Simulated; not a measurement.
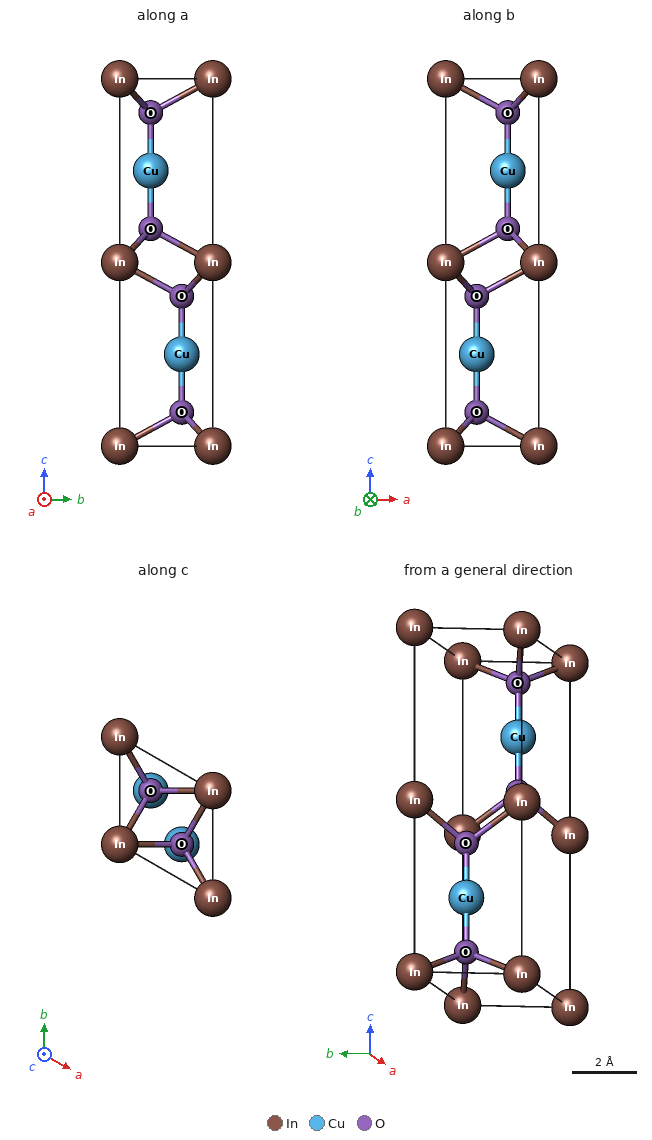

The figure gives a ball-and-stick picture of the atoms, viewed along the a axis, along the b axis, along the c axis and from a general direction. Lines trace the edges of the conventional unit cell.

A stick is drawn for Cu–O up to 2.30 Å, In–O up to 2.70 Å (cut-off distances).

Q: Formula?

A: InCuO$_{2}$. The cell holds 2 In, 2 Cu, 4 O, counting shared atoms by their share.

Q: What is the name of this structure type?

A: Delafossite (2H) type.

Q: What are the neighbours of Cu?

A: Each Cu has two O in a linear arrangement at about 1.8 Å.

The initial geometry was an entry, possibly a prediction, of the Crystallography Open Database. Earlier steps of the study may have refined or changed the cell and positions. It was the input of a calculation with the program.

At this level of theory the cell isn't at rest (stretched, at -5 GPa), so its distances can differ from those at equilibrium, the more so the softer the solid.

Timing: the run behind this (8 atoms in its input) took 1.7 min of wall time on 2 threads (processor not recorded). The program was a development build.
